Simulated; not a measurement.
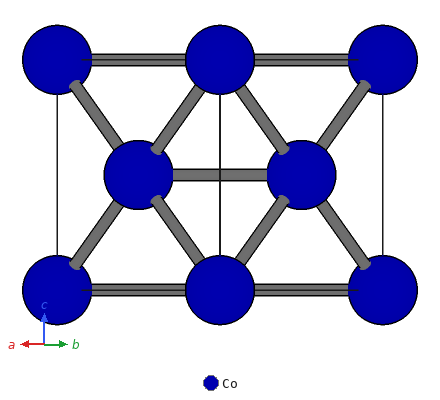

Co (Fm-3m, No. 225): the input geometry of an electronic-structure calculation (not necessarily at equilibrium).

```cif
data_structure
_symmetry_space_group_name_H-M 'Fm-3m'
_symmetry_Int_Tables_number 225
_cell_length_a 3.5835
_cell_length_b 3.5835
_cell_length_c 3.5835
_cell_angle_alpha 90.000
_cell_angle_beta 90.000
_cell_angle_gamma 90.000
_cell_volume 46.02
loop_
_atom_site_label
_atom_site_type_symbol
_atom_site_symmetry_multiplicity
_atom_site_Wyckoff_symbol
_atom_site_fract_x
_atom_site_fract_y
_atom_site_fract_z
_atom_site_occupancy
Co1 Co 4 a 0.00000 0.00000 0.00000 1
```

What will an integrated-DPC-like image along [110] show? Simulated as the projected potential of neutral atoms (B = 0.8 Å²) blurred by a 1.20 Å probe, the thin-sample limit of integrated differential phase contrast. Shot noise and the speckle of an amorphous layer were added.

The columns repeat on a centred rectangular net of 2.53 × 3.58 Å (plane group c2mm). All columns are alike (Co). The shortest distance between visible columns is 2.19 Å in projection. Along the beam the structure repeats every 2.53 Å (by the cell; the image doesn't show it).

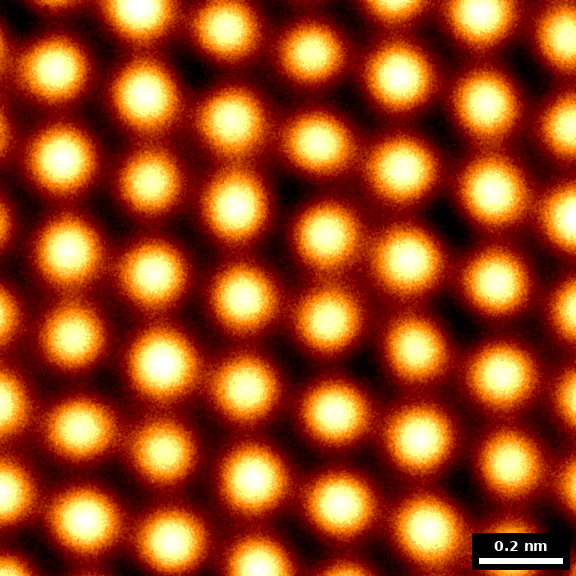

The simulated image.

The calculation behind this (2 atoms in its input) needed 16 s (wall time) on 2 threads (processor not recorded). The program was a development build.
